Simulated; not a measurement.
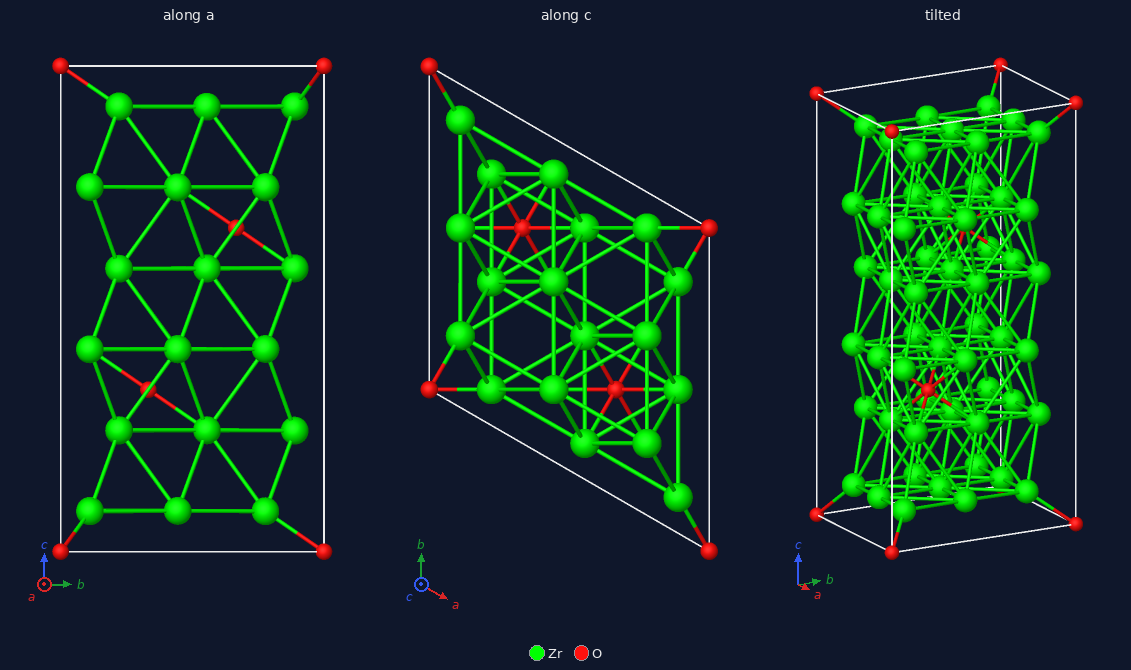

Figure: ball-and-stick view along the a axis, along the c axis and slightly off an axis. The lines enclose the drawn cell (a repeat of the simulation cell); boundary atoms appear with their images. Cell: a = 9.703 Å, b = 9.703 Å, c = 15.496 Å, α = 90.00°, β = 90.00°, γ = 120.00°.

Give a description of the structure.

- The structure is one of Zr18O.
- Within 0.01 Å the space group is R-3m (No. 166), rhombohedral (trigonal R).
- Counting shared atoms by their share gives 54 Zr, 3 O, or 57 atoms.

Starting structure: a structure listed in the Materials Project, repeated into a supercell with a point defect put in. Later steps of the study changed the cell or its atoms. It was set up as input for a calculation with the program.

The PBE path search behind this (19 atoms in its input) was stopped at its time limit after 57 min of wall time on 4 threads of AMD EPYC 7571, with a peak memory of 4.2 GiB. The host was shared, and the program was a development build.
